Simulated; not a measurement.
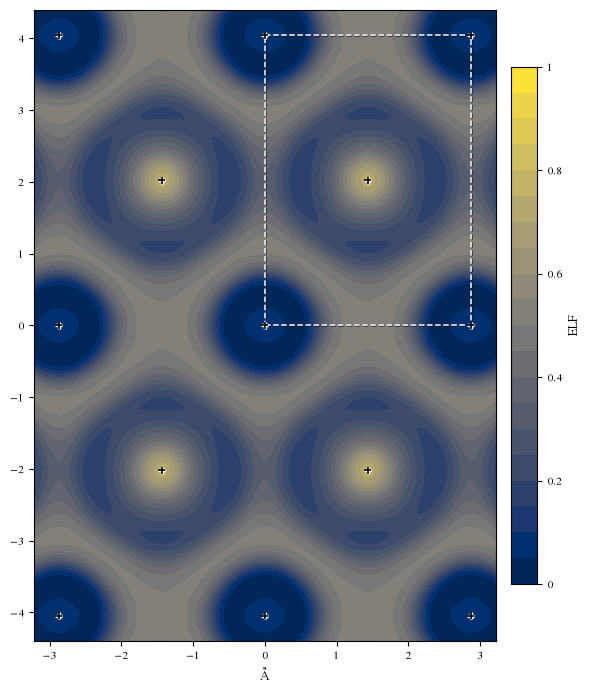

The electron localisation function on a plane through atoms (crosses mark nuclei in the plane).

The calculation used DFT r2SCAN, scalar-relativistic, plane waves, PAW.

Candidates:
A. CoSn$_{3}$, a = 7.21 Å, b = 7.21 Å, c = 7.21 Å, α = 90.00°, β = 90.00°, γ = 90.00°. Space group Fm-3m; started from the BiF3 (D0_3)_225 prototype, which need not be the ambient phase; spin-polarised.
B. AlNi, a = 2.86 Å, b = 2.86 Å, c = 2.87 Å, α = 90.00°, β = 90.00°, γ = 89.99°. Space group P4/mmm; a cell that goes back to a database of computed crystals (as listed there, or changed since), not necessarily the ambient phase; computed without spin polarisation.

**Which candidate gave the map?**

Candidate B: AlNi on the (110) plane of the standardised cell, which holds Al and Ni. Al–Ni (2.48 Å): the ELF is about 0.40 at the midpoint.

Timing: of two timed runs behind this (r2SCAN cell relaxation), the shorter took 2 min of wall time and the longer 4.7 min, on one thread of Intel Xeon 6975P-C (Granite Rapids) or Intel Xeon Platinum 8488C (Sapphire Rapids). Shared hosts; development build.
